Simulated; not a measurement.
HfSi$_{31}$ (charge +1): single-point calculation (part 2 of 2)

HfSi$_{31}$ (defect cell, 32 atoms in the cell, total charge +1); DFT PBE, scalar-relativistic, plane waves, PAW, spin-polarised; cutoff 420 eV, 3×3×1 k-mesh, Gaussian smearing of 0.05 eV, collinear spins. The structure derives from an entry of the Crystallography Open Database.

Output, continued:
```
--- Forces (eV/Å), atoms counted from 1 ---
  atom   1  Hf     0.00011650    -0.00079426     0.12354603
  atom   2  Si    -0.07815940    -0.04834311     0.14331040
  atom   3  Si    -0.00264755     0.09223386     0.14424861
  atom   4  Si     0.08182838    -0.04358548     0.14356604
  atom   5  Si    -0.00027171    -0.00019946     0.11316422
  atom   6  Si     0.01755761     0.01839845     0.10302764
  atom   7  Si     0.00758813    -0.02486949     0.10342510
  atom   8  Si    -0.02370482     0.00576576     0.10353019
  atom   9  Si     0.00129033     0.00056061    -0.14792270
  atom  10  Si    -0.05694732    -0.03900391    -0.05802650
  atom  11  Si    -0.00725960     0.06987166    -0.05716645
  atom  12  Si     0.06423400    -0.02995317    -0.05686105
  atom  13  Si     0.00138764     0.00020410     0.00452133
  atom  14  Si     0.00318275     0.01590353    -0.07419645
  atom  15  Si     0.01102992    -0.00958615    -0.07350746
  atom  16  Si    -0.01599739    -0.00531715    -0.07264003
  atom  17  Si     0.04049360     0.31352726    -0.14917286
  atom  18  Si     0.24884976    -0.19105150    -0.15085417
  atom  19  Si    -0.00065751    -0.00051694    -0.11399263
  atom  20  Si    -0.29333820    -0.12216185    -0.14836868
  atom  21  Si    -0.01379094     0.00177472    -0.12228761
  atom  22  Si     0.00044978     0.00066069    -0.16480750
  atom  23  Si     0.00438679    -0.01495483    -0.12249808
  atom  24  Si     0.01009247     0.01339941    -0.12303036
  atom  25  Si    -0.03994226    -0.01823381     0.07178843
  atom  26  Si     0.00437170     0.04416364     0.07360007
  atom  27  Si    -0.00101297     0.00019255     0.09867948
  atom  28  Si     0.03694520    -0.02664797     0.07305725
  atom  29  Si     0.03936007     0.00717714     0.07632930
  atom  30  Si    -0.00013739    -0.00011708     0.11057015
  atom  31  Si    -0.02666421     0.02962934     0.07381404
  atom  32  Si    -0.01263346    -0.03812659     0.07515379
  max |Σ_I F_I| component: 4.62e-7 eV/Å
--- Band table (eV; the first three rows and the last of 10) ---
  k-point 0 ↑: bands = ["-55.1944", "-23.9570", "-23.9567", "-23.8452", "-5.2072", "-5.1742", "-5.1661", "-5.1603", "-5.1601", "-5.1252", "-5.1249", "-5.1072", "-4.4579", "-4.3248", "-2.9789", "-2.9575", "-2.9574", "-2.7269", "-2.4503", "-2.4499", "-2.3993", "-2.3067", "-2.3063", "-1.7099", "-1.1960", "-1.1958", "-1.0347", "-0.8764", "-0.8763", "-0.7546", "-0.3571", "-0.3568", "-0.1288", "0.1067", "0.4909", "0.4910", "0.5317", "0.7289", "0.7295", "2.1903", "2.6541", "2.7252", "2.7260", "2.9482", "3.2380", "3.2384", "3.2704", "3.7070", "4.0674", "4.1249", "4.1250", "4.5350", "4.5351", "4.5872", "4.5883", "4.6523", "4.7329", "4.9460", "4.9478", "5.0003", "5.1610", "5.1618", "5.5776", "5.5778", "5.6283", "5.6886", "5.7938", "5.7951", "5.9589", "5.9594", "6.2352", "6.2365", "6.4889", "6.7885", "6.7888", "7.1729", "7.1736", "7.5855", "7.6337", "7.6343", "7.7779", "7.9293", "7.9299", "8.0139", "8.3388", "8.3402", "8.3440", "8.4948", "8.4962", "8.5611", "8.6673", "8.9724", "9.1082", "9.1611", "9.1621", "9.4958", "9.4962", "9.5505", "9.8405", "9.8412", "9.8417", "10.1439", "10.2893", "10.2899", "10.5978", "10.6002", "10.6006"]
  k-point 1 ↑: bands = ["-55.1944", "-23.9570", "-23.9567", "-23.8452", "-5.1774", "-5.1699", "-5.1606", "-5.1602", "-5.1253", "-5.1249", "-5.1188", "-4.8618", "-4.1355", "-4.0558", "-3.8771", "-3.2247", "-3.1669", "-3.1081", "-2.9174", "-2.6079", "-2.4789", "-2.4248", "-2.3846", "-1.9093", "-1.5107", "-0.9790", "-0.8803", "-0.8337", "-0.5282", "-0.2376", "0.0916", "0.1141", "0.2940", "0.5673", "0.8052", "1.1076", "1.3148", "1.3627", "2.0640", "2.3598", "2.4923", "2.5697", "2.6010", "2.8269", "3.0030", "3.0581", "3.2041", "3.3068", "3.5210", "3.7205", "3.7612", "3.9119", "4.0804", "4.1791", "4.2404", "4.2904", "4.3424", "4.4103", "4.4547", "4.4772", "4.6702", "4.7990", "4.8631", "4.8843", "4.9745", "5.0060", "5.1829", "5.2900", "5.5661", "5.6228", "5.7729", "6.0257", "6.2748", "6.3536", "6.5528", "7.5421", "7.9119", "7.9897", "8.1629", "8.2619", "8.3265", "8.5363", "8.6496", "8.7183", "8.8595", "8.9100", "9.0565", "9.1838", "9.2594", "9.4421", "9.5690", "9.7260", "9.7912", "9.8307", "10.0214", "10.0568", "10.1382", "10.1841", "10.2510", "10.2801", "10.3802", "10.4410", "10.5268", "10.6521", "10.7172", "10.7499", "10.8317"]
  k-point 2 ↑: bands = ["-55.1944", "-23.9570", "-23.9567", "-23.8452", "-5.1774", "-5.1699", "-5.1607", "-5.1600", "-5.1253", "-5.1249", "-5.1188", "-4.8618", "-4.1355", "-4.0560", "-3.8769", "-3.2247", "-3.1668", "-3.1080", "-2.9175", "-2.6077", "-2.4787", "-2.4252", "-2.3847", "-1.9094", "-1.5106", "-0.9792", "-0.8801", "-0.8335", "-0.5283", "-0.2379", "0.0915", "0.1142", "0.2934", "0.5671", "0.8054", "1.1077", "1.3147", "1.3625", "2.0642", "2.3597", "2.4924", "2.5696", "2.6011", "2.8269", "3.0032", "3.0580", "3.2039", "3.3070", "3.5206", "3.7209", "3.7609", "3.9118", "4.0810", "4.1794", "4.2405", "4.2907", "4.3423", "4.4103", "4.4543", "4.4778", "4.6697", "4.7995", "4.8629", "4.8840", "4.9744", "5.0060", "5.1828", "5.2901", "5.5660", "5.6233", "5.7725", "6.0275", "6.2749", "6.3540", "6.5522", "7.5412", "7.9115", "7.9887", "8.1614", "8.2612", "8.3265", "8.5358", "8.6494", "8.7183", "8.8575", "8.9104", "9.0587", "9.1848", "9.2597", "9.4430", "9.5687", "9.7256", "9.7907", "9.8315", "10.0215", "10.0572", "10.1374", "10.1840", "10.2510", "10.2796", "10.3800", "10.4409", "10.5261", "10.6518", "10.7176", "10.7501", "10.8322"]
  k-point 4 ↓: bands = ["-55.1449", "-23.8844", "-23.8836", "-23.7741", "-5.1697", "-5.1578", "-5.1457", "-5.1453", "-5.1113", "-5.1108", "-5.1034", "-4.8522", "-4.1268", "-4.0430", "-3.8666", "-3.2144", "-3.1560", "-3.0966", "-2.9073", "-2.5956", "-2.4675", "-2.4151", "-2.3703", "-1.8960", "-1.4917", "-0.9694", "-0.8691", "-0.8146", "-0.5103", "-0.2291", "0.1021", "0.1230", "0.3075", "0.5855", "0.8194", "1.1187", "1.3338", "1.3773", "2.0825", "2.3692", "2.5057", "2.5782", "2.6096", "2.8347", "3.0156", "3.0715", "3.2157", "3.3269", "3.5414", "3.7346", "3.7765", "3.9242", "4.1005", "4.1931", "4.2574", "4.3054", "4.3622", "4.4240", "4.4692", "4.4944", "4.6786", "4.8111", "4.8780", "4.8989", "4.9867", "5.0194", "5.1965", "5.3032", "5.5889", "5.6590", "5.7890", "6.0939", "6.3093", "6.3791", "6.6480", "7.5814", "7.9273", "8.0158", "8.1861", "8.2925", "8.3486", "8.5520", "8.6696", "8.7261", "8.8818", "8.9261", "9.0770", "9.2007", "9.2704", "9.4548", "9.5808", "9.7396", "9.8036", "9.8434", "10.0301", "10.0685", "10.1559", "10.1961", "10.2631", "10.2890", "10.3919", "10.4558", "10.5386", "10.6624", "10.7266", "10.7627", "10.8434"]
--- Löwdin populations: 32 sites ---
  site symbol       q [e]    m [muB]
     0     Hf     25.2568     0.1710
     1     Si      3.9298     0.0119
     2     Si      3.9300     0.0120
     3     Si      3.9295     0.0121
     4     Si      3.9393     0.0018
     5     Si      3.9249     0.0022
     6     Si      3.9249     0.0021
     7     Si      3.9249     0.0021
     8     Si      3.9147     0.0203
     9     Si      3.9264     0.0109
    10     Si      3.9263     0.0109
    11     Si      3.9263     0.0110
    12     Si      4.1461     0.0062
    13     Si      3.9255     0.0011
    14     Si      3.9255     0.0011
    15     Si      3.9256     0.0011
    16     Si      4.1040     0.0522
    17     Si      4.1041     0.0518
    18     Si      3.9210     0.0065
    19     Si      4.1039     0.0528
    20     Si      3.9292     0.0075
    21     Si      3.9338     0.0027
    22     Si      3.9293     0.0075
    23     Si      3.9293     0.0075
    24     Si      3.9191     0.0094
    25     Si      3.9191     0.0094
    26     Si      3.9378     0.0041
    27     Si      3.9190     0.0095
    28     Si      3.9358     0.0023
    29     Si      3.9342    -0.0000
    30     Si      3.9358     0.0023
    31     Si      3.9358     0.0023
  spilling = 0.008270 (of n_electrons = 149.000000)
--- Bader charges: 32 sites ---
  site symbol  charge [e]  shift [e]    m [muB]
     0     Hf      1.4267     0.0041     0.1398
     1     Si     -0.0258     0.0028     0.0137
     2     Si     -0.0266     0.0028     0.0138
     3     Si     -0.0258     0.0029     0.0139
     4     Si      0.0243     0.0005     0.0024
     5     Si      0.0510     0.0027     0.0034
     6     Si      0.0510     0.0027     0.0034
     7     Si      0.0511     0.0027     0.0034
     8     Si      0.0582     0.0024     0.0182
     9     Si      0.0524     0.0024     0.0109
    10     Si      0.0525     0.0024     0.0110
    11     Si      0.0523     0.0024     0.0110
    12     Si     -0.3200     0.0057     0.0116
    13     Si      0.0624     0.0038     0.0015
    14     Si      0.0623     0.0037     0.0015
    15     Si      0.0624     0.0038     0.0015
    16     Si     -0.3074     0.0023     0.0595
    17     Si     -0.3068     0.0022     0.0591
    18     Si      0.0742     0.0022     0.0067
    19     Si     -0.3091     0.0025     0.0601
    20     Si      0.0263     0.0014     0.0069
    21     Si      0.0226     0.0015     0.0026
    22     Si      0.0263     0.0014     0.0069
    23     Si      0.0263     0.0014     0.0069
    24     Si      0.0296     0.0016     0.0116
    25     Si      0.0294     0.0016     0.0116
    26     Si      0.0274     0.0006     0.0041
    27     Si      0.0296     0.0016     0.0117
    28     Si     -0.0041     0.0049     0.0026
    29     Si      0.0346     0.0008     0.0004
    30     Si     -0.0037     0.0048     0.0026
    31     Si     -0.0037     0.0049     0.0026
  estimated error of the sums over rays = 6.9e-4 e
```

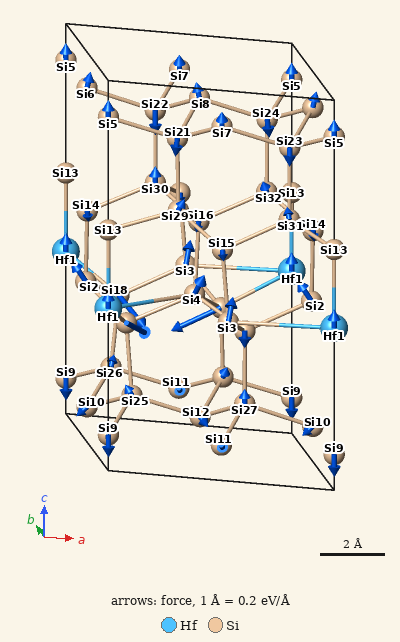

Forces on the atoms as blue arrows (ball-and-stick view of the cell of the calculation, seen slightly off an axis; atoms are numbered from 1 in the order of the input); the smallest are left out. The largest act on Si17, Si18, Si20 (0.35 eV/Å); Si2, Si3, Si4 (0.17 eV/Å); Si22 (0.16 eV/Å); Si9 (0.15 eV/Å), among others. 

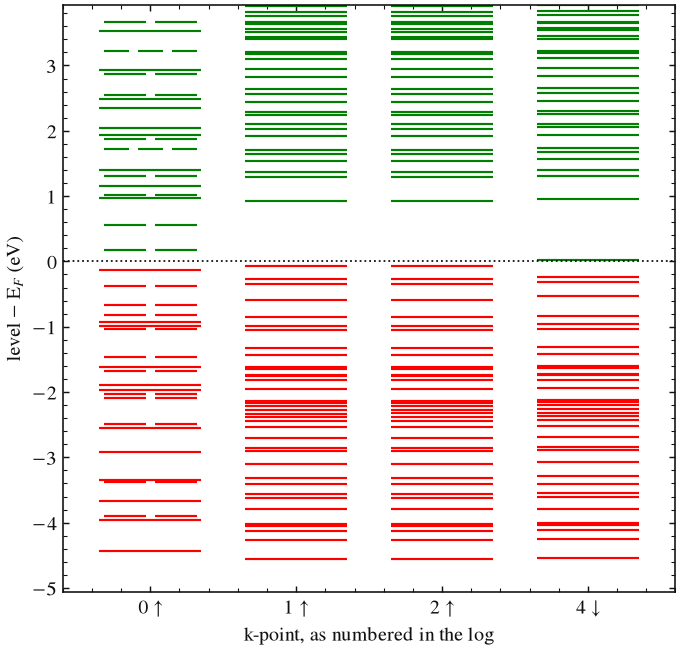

Kohn–Sham levels near the Fermi level (dotted) at the few k-points that the log prints; levels within 0.02 eV of each other stand side by side. The system is metallic on the full mesh.

Key numbers:

| quantity | value |
| --- | --- |
| outcome | converged |
| electrons treated | 149 |
| free energy | −35434.8586 eV |
| Fermi energy | 6.620 eV |
| gap on the k-point mesh | none (metallic) |
| net moment of the cell | 0.52 μB |
| integrated absolute moment | 0.55 μB |
| largest force (length of the vector) | 0.351 eV/Å |
| hardware | 4 threads of Arm Neoverse V2, 24 GiB of memory available, shared host |
| wall time | 2.7 min (CPU time 11 min) |
| peak memory | 1.9 GiB |

Notes:

The cell is charged and computed with a neutralising background, so its energy and pressure depend on the cell and aren't those of a real crystal. Spin–orbit coupling is left out, which matters for Hf. The k-point mesh may be coarse for a cell of this size, so the results may not be converged.
